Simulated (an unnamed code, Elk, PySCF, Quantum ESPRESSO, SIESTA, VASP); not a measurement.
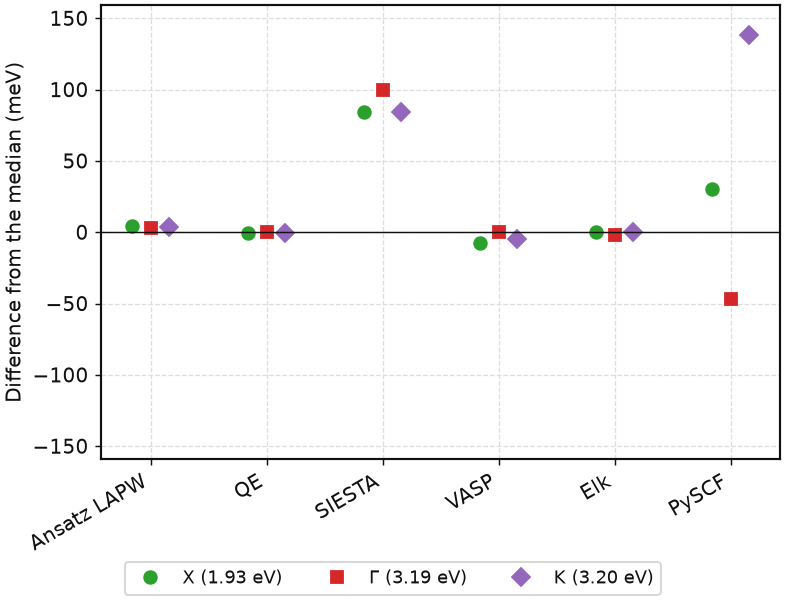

Lowest conduction level at each named k point, counted from the valence-band top at Γ, for rocksalt CaSe, space group Fm-3m (No. 225), 2 atoms in the primitive cell; cubic a = 5.912 Å. Six programs ran PBEsol (no spin polarisation, no spin-orbit coupling) on the same cell and 8×8×8 k mesh. The plot shows each result less the median of the plane-wave and all-electron runs, which the legend gives.

Q: How well do the programs agree?

A: The plane-wave and all-electron programs (unnamed-code LAPW, Elk, Quantum ESPRESSO and VASP) agree within 13 meV at these points. PySCF departs by up to +139 meV (at K) and SIESTA departs by up to +100 meV (at Γ). At a point that isn't plotted the departure is larger: +301 meV for PySCF at L.

| program | kind | valence electrons | X (eV) | Γ (eV) | K (eV) |
| --- | --- | --- | --- | --- | --- |
| unnamed-code LAPW | all-electron | – | 1.935 | 3.194 | 3.201 |
| Quantum ESPRESSO | plane waves | 16 | 1.930 | 3.191 | 3.197 |
| SIESTA | local basis | 26 | 2.015 | 3.291 | 3.282 |
| VASP | plane waves | 16 | 1.923 | 3.191 | 3.193 |
| Elk | all-electron | – | 1.931 | 3.189 | 3.198 |
| PySCF | local basis | 16 | 1.961 | 3.144 | 3.336 |

Settings. all-electron LAPW, Fermi-Dirac smearing of 0.05 eV (unnamed code). GBRV 1.5 PBEsol, 612 eV cutoff, Fermi-Dirac smearing of 0.05 eV (Quantum ESPRESSO 7.5). PseudoDojo 0.4 standard (PBEsol files), Fermi-Dirac smearing of 0.05 eV (SIESTA 5.4.2). VASP PAW PBE potentials, release 64 (Se, Ca_sv), 520 eV cutoff, Fermi-Dirac smearing of 0.05 eV (VASP). all-electron APW+lo, Fermi-Dirac smearing of 0.05 eV (Elk 11.2.3 (patched build)). DZVP-MOLOPT-SR/GTH-PBE (potentials made for PBE), 8×8×8 k mesh in the self-consistent step, Fermi-Dirac smearing of 0.05 eV (PySCF).

Spin-orbit coupling is left out, which matters for Se. LDA, GGA and most meta-GGA functionals understate gaps. PySCF and SIESTA: the basis of atomic orbitals isn't converged, which shifts gaps and empty levels. VASP: the PAW data sets were made with another functional. PySCF: the potentials were made for another functional.

How long it took:

- unnamed code: 4.5 s of wall time on 1 thread of an Intel Xeon Platinum 8375C (Ice Lake), started by `dft run input.yaml --threads 1 --pin off --max-ram 3072MiB --backend cpu --events-out ev --progress --plain --runs-dir out`.
- Elk: 4 threads of an AMD EPYC 7R43 (Zen 3), started by `OMP_NUM_THREADS=4 elk`.
- Quantum ESPRESSO: 2 cores (one MPI rank each) of an Intel Xeon 6975P-C (Granite Rapids), started by `OMP_NUM_THREADS=1 mpirun -n 2 pw.x -nk 2 -in pw.in > pw.out`.
- VASP: 1 core of an Intel Xeon Platinum 8488C (Sapphire Rapids), started by `mpirun -np 1 vasp_std > vasp.out`.
- PySCF: 4 threads of an Arm Neoverse V1, started by `OMP_NUM_THREADS=4 python -u run.py > log`.
- SIESTA: 1 thread of an AMD EPYC 7R43 (Zen 3), started by `siesta < CaSe.fdf > CaSe.out 2>&1`.

Time is that of a single run on a shared host, so it is rough. Time includes anything else that the run computed. The unnamed code was a development build.
